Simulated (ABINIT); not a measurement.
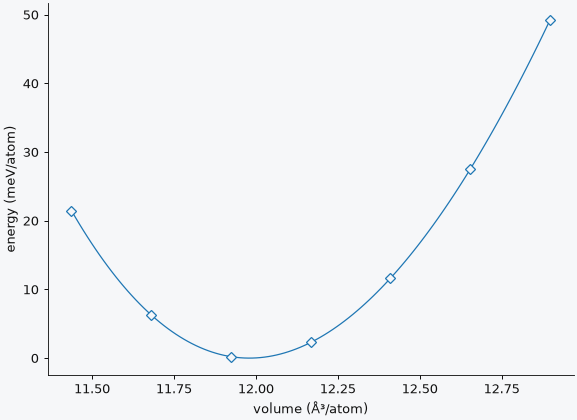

The picture above shows the energy against volume.

Calculation (ABINIT 10.8.3): plane-wave DFT, no spin polarisation; energies at scaled volumes of the given cell, shape and fractions fixed, counted from the fit's minimum, third-order Birch-Murnaghan fit. Level: BLYP with D3.

**For which of these solids was it computed?**
A. ZrN, Fm-3m (No. 225)
B. W, Im-3m (No. 229)
C. Bi, Im-3m (No. 229)

A, ZrN: energy from 0.20 meV/atom to 49.21 meV/atom, V0 11.98 Å³/atom, B0 257 GPa. The others give: W, energy from 0.11 meV/atom to 58.51 meV/atom, V0 15.82 Å³/atom, B0 318 GPa; Bi, energy from 0.32 meV/atom to 56.13 meV/atom, V0 32.69 Å³/atom, B0 39.4 GPa.

For Bi, limits of the calculation: pressures at fixed basis lie under the slope of the energies; spin-orbit coupling left out, heavy elements.

For W, limits of the calculation: pressures at fixed basis lie under the slope of the energies.

For ZrN, limits of the calculation: pressures at fixed basis lie under the slope of the energies.

Cost: 3 timed runs behind this (BLYP+D3 equation of state) needed 48 s to 2.7 min of wall time each, on one thread of Arm Neoverse V1 or Intel Xeon at 2.7 GHz. Launch command: `abinit run.abi > log 2>&1`. The hosts were shared with other jobs.
